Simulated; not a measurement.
**SiSn$_{15}$O$_{32}$ (cell with a defect): density, localisation and related maps**

```
CELL_PARAMETERS angstrom
4.82719 4.82719 -6.47630
-4.82719 4.82719 6.47630
4.82719 -4.82719 6.47630
ATOMIC_POSITIONS crystal
Si 0.50000 0.37500 0.37500
Sn 0.50000 0.61981 0.61981
Sn 0.50000 0.87500 0.87500
Sn 0.50000 0.13019 0.13019
Sn 0.00000 0.87500 0.37500
Sn 0.00000 0.12500 0.62500
Sn 0.00000 0.37500 0.87500
Sn 0.00000 0.62500 0.12500
Sn 0.00466 0.00376 0.00376
Sn 0.00466 0.25090 0.25090
Sn 0.99534 0.49910 0.49910
Sn 0.99534 0.74624 0.74624
Sn 0.50000 0.49520 0.00742
Sn 0.50000 0.74258 0.25480
Sn 0.50000 0.00742 0.49520
Sn 0.50000 0.25480 0.74258
O 0.50000 0.51468 0.23532
O 0.50000 0.77965 0.47337
O 0.50000 0.03330 0.71670
O 0.50000 0.27663 0.97035
O 0.99258 0.02402 0.21856
O 0.00000 0.27921 0.47079
O 0.00742 0.53144 0.72598
O 0.00000 0.77921 0.97079
O 0.50000 0.23532 0.51468
O 0.50000 0.47337 0.77965
O 0.50000 0.71670 0.03330
O 0.50000 0.97035 0.27663
O 0.00742 0.72598 0.53144
O 0.00000 0.97079 0.77921
O 0.99258 0.21856 0.02402
O 0.00000 0.47079 0.27921
O 0.32005 0.17553 0.17553
O 0.32005 0.39452 0.39452
O 0.30641 0.65154 0.65154
O 0.30641 0.90488 0.90488
O 0.80676 0.65058 0.15610
O 0.80676 0.90067 0.40618
O 0.80676 0.15610 0.65058
O 0.80676 0.40618 0.90067
O 0.67995 0.35548 0.35548
O 0.67995 0.57447 0.57447
O 0.69359 0.84512 0.84512
O 0.69359 0.09846 0.09846
O 0.19324 0.84933 0.34382
O 0.19324 0.09942 0.59390
O 0.19324 0.34382 0.84933
O 0.19324 0.59390 0.09942
```

All numbers below come from an electronic-structure code, DFT PBE, scalar-relativistic, plane waves, PAW.

The density is the valence pseudo-density of a PAW calculation; it isn't the true density close to the nuclei.

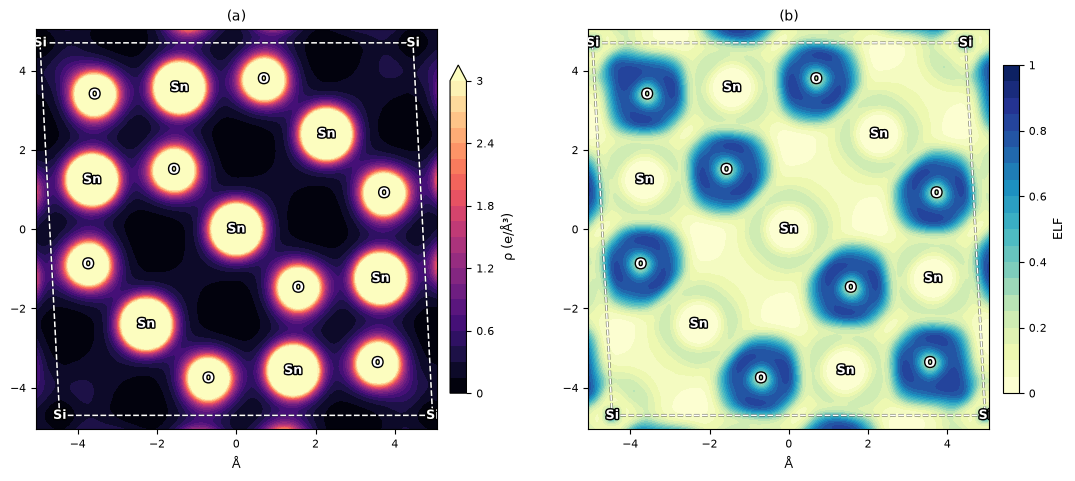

Figure 1. (a) valence pseudo-density; (b) ELF on the (100) plane of the calculation cell.

Question: What does the map show?

Answer:
- The section cuts through Si, Sn and O sites.
- Sn–O (2.09 Å): ρ is about 0.62 e/Å³ halfway; the ELF peaks at about 0.80 in the valence shell of O, 0.6 Å from its nucleus, and is about 0.25 at the midpoint: no localised pair shows between them.
- Sn–O (2.14 Å): ρ at the midpoint is about 0.56 e/Å³; the ELF peaks at about 0.80 in the valence shell of O, 0.6 Å from its nucleus, and is about 0.25 at the midpoint: no localised pair shows between them.
- Between the atoms the lowest density in this plane is 0.04 e/Å³.

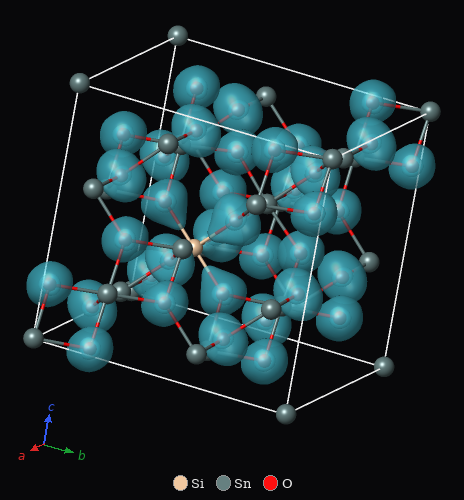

Figure 2. Isosurface of the electron localisation function at 0.7 (cyan), seen slightly off an axis. Core shells and regions of very low density are left out. Sticks mark near contacts.

Question: Describe the localisation domains.

Answer: The surface consists of six regions on O in which the atom's valence shell and bonds are merged and 26 regions wrapped around O (the valence shell of each), counted in one cell of 48 atoms. Regions shared between cells count once. Profiles from the grid: Si–O (1.88 Å): the ELF peaks at about 0.85 between the atoms. Sn–O (2.07 Å): the ELF peaks at about 0.80 in the valence shell of O, 0.6 Å from its nucleus, and is about 0.25 at the midpoint (no localised pair shows between them).

Question: Metal or insulator at this level of theory?

Answer: It is gapped, with a Kohn–Sham gap of 1.6 eV at the computed k-points (the band edges may lie off the mesh, which would make the gap smaller).

Run time: the PBE relaxation behind this (48 atoms in its input) took 47 s (wall time) on 8 threads of Arm Neoverse V1, with a peak memory of 2.3 GiB. Launch command: `dft run input.yaml --threads 8 --pin off --max-ram 16384MiB --backend cpu --events-out ev --progress --plain --runs-dir out`. The host was shared, and the program was a development build.
